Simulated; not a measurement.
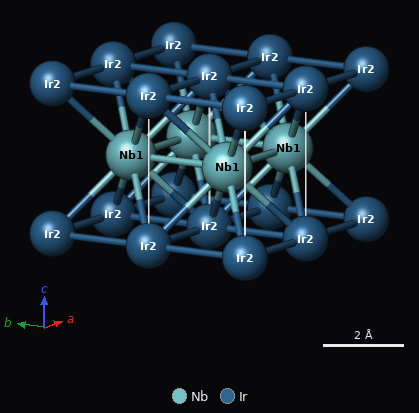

*The starting structure (ball-and-stick view of the cell of the calculation, repeated 2 × 2 × 1, seen at an oblique angle; atoms are numbered from 1 in the order of the input).*

Near neighbours in the crystal (not all of them lie inside the picture): Nb has 8 Ir at 2.81 Å and 4 Nb at 2.88 Å; Ir has 4 Ir at 2.88 Å and 8 Nb at 2.81 Å.

# Nudged elastic band of NbIr (part 1 of 2)

System: NbIr (P4/mmm, 2 atoms in the cell).
Method: DFT, PBE, PAW with the program's default frozen-core files, scalar-relativistic, no spin polarisation.

The structure derives from a Materials Project entry. It belongs to a series of runs on one base structure; here: atoms 1 slide by one cell vector a. Figures and captions count atoms from 1; the log counts them from 0 in places.

## What the program printed
```
Warning: neb: disabling space-group detection — the band's intermediate images generally break the endpoint symmetry, so no spatial operation reduces the k-mesh or symmetrises the density, except that a semilocal band can use its path's symmetry ahead of convergence; time reversal is kept, so that k and −k are solved as one point where they differ and the mesh holds both, and exact exchange and, on two spinor components, a DFT+U term hold to it where the run has them: on two components no moment then forms, and a state that bears one, which a typed moment (crystal.atoms[].spin; refused beside efield: under a hybrid functional) reaches, can lie lower, under hf by electronvolts; crystal.symmetry.detect: false (a key that needs symmetry detection or time reversal refuses this as the deck is read) with time_reversal: false beside it drops time reversal too
Warning: between the path's two end points as given, atom 0 moves 2.878 Å, but a periodic copy of its final position lies 0.000 Å from its initial position (atoms with a nearer copy: 1). The path is placed between the positions as given. If the final geometry was wrapped back into the cell, it goes the long way round and its barrier is wrong: give each position of final_atoms that was wrapped, be it another atom's, in the copy that is meant, in a crystal or on a slab the one nearest to the atom's initial position, of atoms alone in their cell the one beside the others as in crystal.atoms, all in one place with crystal.atoms. If the atom really moves that far, or all atoms stand shifted by as much, ignore this warning
Engine: dft, aarch64-unknown-linux-gnu
Pseudopotentials: kind: paw
Pseudopotential: Nb, paw, valence charge 13, recommended cutoff 420 eV (normal), Nb.paw
Pseudopotential: Ir, paw, valence charge 17, recommended cutoff 420 eV (normal), Ir.paw
Functional definition: PBE
  parameter kappa = 0.804
  parameter beta = 0.06672455060314922
  exchange = pbe_x(kappa = kappa, mu = beta*pi^2/3)
  correlation = pbe_c(beta = beta)
parallel-image band execution: 4 concurrent image workers
NEB image 0
Crystal: 2 atoms, lattice volume = 32.094 Å³
Basis set: ecut = 420 eV, 633 PW (Γ), exchange–correlation on 40×40×54 points (8 copies of the dense FFT grid, shifted against one another)
Bands: 19, of which v1, the nominal top of the filled ones, is band 15 counted from 1 (14 counted from 0)
Symmetry: 1 space group operations
k-points: 196 of 384 (time reversal used)
Non-local potential: Nb, projectors of the file, l = 0: 3, l = 1: 2, l = 2: 2, l = 3: 1
Non-local potential: Ir, projectors of the file, l = 0: 3, l = 1: 2, l = 2: 2, l = 3: 1
PAW form: soft (Blöchl's): semilocal exchange-correlation on the pseudo side does not see the compensation charge
PAW one-centre angular grid: Nb, 590 points (default); XC on 64 Gauss nodes
PAW one-centre angular grid: Ir, 590 points (default); XC on 64 Gauss nodes
Initial density: superposition of atomic densities (neutral atoms: chi_scale 0, normalization atom), corrected by the library's trained network
Initial wavefunctions: pseudopotential atomic-orbital guess
Functional: x = pbe(κ = 0.804, μ = 0.2195149727645171), c = pbe(β = 0.06672455060314922)
SCF iter   1: F=—  HF=-16488.667479 eV  |F-HF|=—  |Δ(HF+E_count)|=         —  Δρ=6.96e-3  dr2=1.90e-2  ethr=1.77e-3  ⟨swp⟩=4.3  Hψ=14949  notcnv=0
preconditioner: auto → none  [metal: Δε(μ)=0.015 eV  Ē_g=5.563 eV  σ=0.050 eV  W_gap=0.08  n_scr=6 (ndim 8)  ℏωp=24.5 eV  f_vac=0.000  D(μ)=2.21/eV (n_scr^D=28)  sad-step TF]
SCF iter   2: F=—  HF=-16488.667558 eV  |F-HF|=—  |Δ(HF+E_count)|=   7.89e-5  Δρ=4.29e-3  dr2=8.22e-3  ethr=6.33e-5  ⟨swp⟩=1.1  Hψ=5311  notcnv=0
SCF iter   3: F=—  HF=-16488.666734 eV  |F-HF|=—  |Δ(HF+E_count)|=   8.23e-4  Δρ=4.31e-4  dr2=6.74e-5  ethr=2.74e-5  ⟨swp⟩=1.8  Hψ=4136  notcnv=0
SCF iter   4: F=—  HF=-16488.666709 eV  |F-HF|=—  |Δ(HF+E_count)|=   2.58e-5  Δρ=1.10e-4  dr2=1.76e-6  ethr=2.25e-7  ⟨swp⟩=2.0  Hψ=5001  notcnv=0
iter 5 did not close the SCF: its close was put off for the readings that it lacked (scf_convergence_deferred on its scf_iter line)
SCF iter   5: F=-16488.666709 eV  HF=-16488.666709 eV  |F-HF|=1.01e-8  |Δ(HF+E_count)|=   5.30e-7  Δρ=1.14e-5  dr2=2.72e-8  ethr=5.85e-9  ⟨swp⟩=2.9  Hψ=6780  notcnv=0
SCF iter   6: F=-16488.666709 eV  HF=-16488.666709 eV  |F-HF|=5.13e-10  |Δ(HF+E_count)|=  6.55e-10  Δρ=2.57e-6  dr2=1.34e-9  ethr=9.08e-11  ⟨swp⟩=2.0  Hψ=12341  notcnv=0
SCF 1 converged in 6 iterations: F = -16488.666709 eV  dr2 = 1.34e-9
  greatest PAW one-centre occupation: 1.000 electrons in one spin orbital (limit 2), on the Ir atom at site 1 (counted from 0), in its partial waves of l = 0
NSCF: frozen V_eff on 196 k-points
NEB image 6
SCF iter   1: F=—  HF=-16488.667479 eV  |F-HF|=—  |Δ(HF+E_count)|=         —  Δρ=6.96e-3  dr2=1.90e-2  ethr=1.77e-3  ⟨swp⟩=4.3  Hψ=14949  notcnv=0
SCF iter   2: F=—  HF=-16488.667558 eV  |F-HF|=—  |Δ(HF+E_count)|=   7.84e-5  Δρ=4.29e-3  dr2=8.22e-3  ethr=6.33e-5  ⟨swp⟩=1.1  Hψ=5311  notcnv=0
SCF iter   3: F=—  HF=-16488.666734 eV  |F-HF|=—  |Δ(HF+E_count)|=   8.24e-4  Δρ=4.31e-4  dr2=6.74e-5  ethr=2.74e-5  ⟨swp⟩=1.8  Hψ=4136  notcnv=0
SCF iter   4: F=—  HF=-16488.666709 eV  |F-HF|=—  |Δ(HF+E_count)|=   2.54e-5  Δρ=1.10e-4  dr2=1.75e-6  ethr=2.25e-7  ⟨swp⟩=2.0  Hψ=4999  notcnv=0
iter 5 did not close the SCF: its close was put off for the readings that it lacked (scf_convergence_deferred on its scf_iter line)
SCF iter   5: F=-16488.666709 eV  HF=-16488.666709 eV  |F-HF|=1.02e-8  |Δ(HF+E_count)|=   5.30e-7  Δρ=1.14e-5  dr2=2.73e-8  ethr=5.85e-9  ⟨swp⟩=2.9  Hψ=6773  notcnv=0
SCF iter   6: F=-16488.666709 eV  HF=-16488.666709 eV  |F-HF|=5.17e-10  |Δ(HF+E_count)|=  5.78e-10  Δρ=2.57e-6  dr2=1.34e-9  ethr=9.11e-11  ⟨swp⟩=2.0  Hψ=12344  notcnv=0
SCF 2 converged in 6 iterations: F = -16488.666709 eV  dr2 = 1.34e-9
[... from here on the iterations of each SCF are left out, up to the last one ...]
NSCF: frozen V_eff on 196 k-points
NEB end point (image 0): max|allowed force component| = 2.215e-6 eV/Å (the criterion of neb.relax_end_points is 1.000e-2)
NEB end point (image 6): max|allowed force component| = 2.344e-6 eV/Å (the criterion of neb.relax_end_points is 1.000e-2)
NEB image 0, for its relaxation
Initial density: handed on by an earlier stage of this run
Initial wavefunctions: those handed on with the density
preconditioner: auto → none  [metal: Δε(μ)=0.023 eV  Ē_g=5.542 eV  σ=0.050 eV  W_gap=0.11  n_scr=6 (ndim 8)  ℏωp=24.5 eV  f_vac=0.000  D(μ)=2.31/eV (n_scr^D=28)]
SCF 3 converged in 6 iterations: F = -16488.666709 eV  dr2 = 1.84e-14
NEB image 0, for its relaxation
preconditioner: auto → none  [metal: Δε(μ)=0.001 eV  Ē_g=5.543 eV  σ=0.050 eV  W_gap=0.00  n_scr=6 (ndim 8)  ℏωp=24.5 eV  f_vac=0.000  D(μ)=2.31/eV (n_scr^D=28)]
SCF 4 converged in 6 iterations: F = -16488.666272 eV  dr2 = 1.19e-11
NEB image 0, for its relaxation
SCF 5 converged in 7 iterations: F = -16488.666272 eV  dr2 = 1.55e-12
NEB image 0, for its relaxation
preconditioner: auto → none  [metal: Δε(μ)=0.000 eV  Ē_g=5.543 eV  σ=0.050 eV  W_gap=0.00  n_scr=6 (ndim 8)  ℏωp=24.5 eV  f_vac=0.000  D(μ)=2.31/eV (n_scr^D=28)]
SCF 6 converged in 6 iterations: F = -16488.666272 eV  dr2 = 4.17e-11
NEB image 0, for its relaxation
SCF 7 converged in 7 iterations: F = -16488.666272 eV  dr2 = 1.79e-12
NEB image 0, for its relaxation
preconditioner: auto → none  [metal: Δε(μ)=0.000 eV  Ē_g=5.547 eV  σ=0.050 eV  W_gap=0.00  n_scr=6 (ndim 8)  ℏωp=24.5 eV  f_vac=0.000  D(μ)=2.31/eV (n_scr^D=28)]
SCF 8 converged in 7 iterations: F = -16488.665835 eV  dr2 = 9.20e-12
NEB image 0, for its relaxation
preconditioner: auto → none  [metal: Δε(μ)=0.009 eV  Ē_g=5.553 eV  σ=0.050 eV  W_gap=0.05  n_scr=6 (ndim 8)  ℏωp=24.5 eV  f_vac=0.000  D(μ)=2.31/eV (n_scr^D=28)]
SCF 9 converged in 7 iterations: F = -16488.665835 eV  dr2 = 3.77e-12
NEB image 0, for its relaxation
SCF 10 converged in 6 iterations: F = -16488.666709 eV  dr2 = 3.84e-11
NEB image 0
SCF 11 converged in 6 iterations: F = -16488.666709 eV  dr2 = 8.54e-16
NSCF: frozen V_eff on 196 k-points
NEB end point (image 0): relaxed in 52 SCF iterations, 0.000000 eV lower, largest move of an atom 0.000 Å; tested for a saddle point, 0 escaped on the way
NEB image 6, for its relaxation
SCF 12 converged in 6 iterations: F = -16488.666709 eV  dr2 = 1.92e-14
NEB image 6, for its relaxation
SCF 13 converged in 6 iterations: F = -16488.666272 eV  dr2 = 1.20e-11
NEB image 6, for its relaxation
SCF 14 converged in 7 iterations: F = -16488.666272 eV  dr2 = 1.58e-12
NEB image 6, for its relaxation
SCF 15 converged in 6 iterations: F = -16488.666272 eV  dr2 = 4.21e-11
NEB image 6, for its relaxation
SCF 16 converged in 7 iterations: F = -16488.666272 eV  dr2 = 2.19e-12
NEB image 6, for its relaxation
SCF 17 converged in 7 iterations: F = -16488.665835 eV  dr2 = 9.24e-12
NEB image 6, for its relaxation
SCF 18 converged in 7 iterations: F = -16488.665835 eV  dr2 = 3.83e-12
NEB image 6, for its relaxation
SCF 19 converged in 6 iterations: F = -16488.666709 eV  dr2 = 3.86e-11
NEB image 6
SCF 20 converged in 6 iterations: F = -16488.666709 eV  dr2 = 6.43e-16
NSCF: frozen V_eff on 196 k-points
NEB end point (image 6): relaxed in 52 SCF iterations, 0.000000 eV lower, largest move of an atom 0.000 Å; tested for a saddle point, 0 escaped on the way
NEB image 1
Symmetry: 4 space group operations
k-points: 100 of 384 (time reversal used)
preconditioner: auto → none  [metal: Δε(μ)=0.006 eV  Ē_g=5.702 eV  σ=0.050 eV  W_gap=0.03  n_scr=6 (ndim 8)  ℏωp=24.5 eV  f_vac=0.000  D(μ)=1.78/eV (n_scr^D=18)  sad-step TF]
SCF 21 converged in 6 iterations: F = -16488.124742 eV  dr2 = 1.89e-8
NEB image 2
preconditioner: auto → none  [metal: Δε(μ)=0.071 eV  Ē_g=5.899 eV  σ=0.050 eV  W_gap=0.34  n_scr=6 (ndim 8)  ℏωp=24.5 eV  f_vac=0.000  D(μ)=1.26/eV (n_scr^D=6)  sad-step TF]
SCF 22 converged in 6 iterations: F = -16486.635695 eV  dr2 = 9.07e-9
NEB image 3
preconditioner: auto → none  [metal: Δε(μ)=0.038 eV  Ē_g=6.005 eV  σ=0.050 eV  W_gap=0.19  n_scr=6 (ndim 8)  ℏωp=24.5 eV  f_vac=0.000  D(μ)=1.54/eV (n_scr^D=14)  sad-step TF]
SCF 23 converged in 6 iterations: F = -16485.835418 eV  dr2 = 1.10e-8
NEB image 4
SCF 24 converged in 6 iterations: F = -16486.635695 eV  dr2 = 9.11e-9
NEB image 5
SCF 25 converged in 6 iterations: F = -16488.124742 eV  dr2 = 1.87e-8
NEB iter   1: max|band force component| = 1.934e-7 eV/Å  barrier→ = 2.8313 eV  barrier← = 2.8313 eV  CI = image 3  Δτ_max = 0.0000 Å  (54 SCF iters)
NEB image 1
preconditioner: auto → none  [metal: Δε(μ)=0.017 eV  Ē_g=5.695 eV  σ=0.050 eV  W_gap=0.09  n_scr=6 (ndim 8)  ℏωp=24.5 eV  f_vac=0.000  D(μ)=1.80/eV (n_scr^D=18)]
SCF 26 converged in 6 iterations: F = -16488.124742 eV  dr2 = 5.48e-15
NEB image 2
preconditioner: auto → none  [metal: Δε(μ)=0.058 eV  Ē_g=5.873 eV  σ=0.050 eV  W_gap=0.28  n_scr=6 (ndim 8)  ℏωp=24.5 eV  f_vac=0.000  D(μ)=1.22/eV (n_scr^D=6)]
SCF 27 converged in 6 iterations: F = -16486.635695 eV  dr2 = 2.50e-15
NEB image 3
preconditioner: auto → none  [metal: Δε(μ)=0.008 eV  Ē_g=5.958 eV  σ=0.050 eV  W_gap=0.04  n_scr=6 (ndim 8)  ℏωp=24.5 eV  f_vac=0.000  D(μ)=1.70/eV (n_scr^D=18)]
SCF 28 converged in 6 iterations: F = -16485.835418 eV  dr2 = 1.31e-15
NEB image 4
SCF 29 converged in 6 iterations: F = -16486.635695 eV  dr2 = 2.50e-15
NEB image 5
SCF 30 converged in 6 iterations: F = -16488.124742 eV  dr2 = 5.45e-15
NEB image 1
NSCF: frozen V_eff on 196 k-points
NEB image 2
NSCF: frozen V_eff on 196 k-points
NEB image 4
NSCF: frozen V_eff on 196 k-points
NEB image 5
NSCF: frozen V_eff on 196 k-points
NEB image 3
NSCF: frozen V_eff on 196 k-points
the band table was solved once a step of the walk had ended and its energy, with any forces and stress, was formed, with the checks that follow a solve (17199 applications of the Hamiltonian). They found nothing against the state; the energy, forces and stress were not computed again (output.eigenvalues in the input reference)
```

Cost: the run behind this (2 atoms in its input) took 3.5 min on 4 threads of Arm Neoverse N1, with a peak memory of 1.2 GiB. Launch command: `dft run input.yaml --threads 4 --pin off --max-ram 4096MiB --backend cpu --events-out ev --progress --plain --runs-dir out`. The host was shared, and the program was a development build.
